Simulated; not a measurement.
```cif
data_structure
_symmetry_space_group_name_H-M 'P 1'
_symmetry_Int_Tables_number 1
_cell_length_a 2.9500
_cell_length_b 5.1095
_cell_length_c 4.6860
_cell_angle_alpha 90.000
_cell_angle_beta 90.000
_cell_angle_gamma 90.000
_cell_volume 70.63
loop_
_atom_site_label
_atom_site_type_symbol
_atom_site_fract_x
_atom_site_fract_y
_atom_site_fract_z
_atom_site_occupancy
Ti1 Ti 0.50000 0.35535 0.25000 1
Ti2 Ti 0.00000 0.85535 0.25000 1
Ti3 Ti 0.00000 0.14465 0.75000 1
Ti4 Ti 0.50000 0.64465 0.75000 1
```

Space group Cmcm; changed on purpose from its base cell (atom 1 (Ti) moved by (+0.225, +0.000) A along y and z); computed pressure about −6 GPa in this cell; computed without spin polarisation.

Computed with DFT PBEsol, scalar-relativistic, plane waves, PAW.

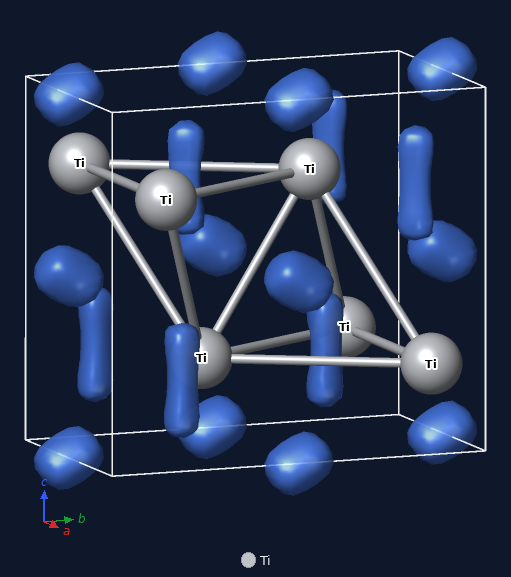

Ti. Isosurface of the electron localisation function at 0.65 (blue), seen slightly off an axis. Only the valence region is drawn (cores and ρ < 0.01 e/Å³ removed). Sticks mark near contacts.

**Where are the electrons localised?**

The ELF exceeds this value in eight pockets between the atoms, centred on no nucleus (multi-centre or interstitial), counted in one cell of 4 atoms. Any copies at cell faces, edges or corners count once. There are no localised bonds or lone pairs at this value.

Values along some short contacts:
Ti–Ti (2.77 Å): the ELF is about 0.15 at the midpoint; no shared electron pair shows on this line. Ti–Ti (2.95 Å): the ELF is about 0.30 at the midpoint; no shared electron pair shows on this line.

The PBEsol single point behind this (2 atoms in its input) took 12 s of wall time on one thread of Intel Xeon Platinum 8488C (Sapphire Rapids), with a peak memory of 0.58 GiB. Command: `dft run input.yaml --threads 1 --pin off --max-ram 2560MiB --backend cpu --events-out ev --progress --plain --runs-dir out`. The host was shared, and the program was a development build.
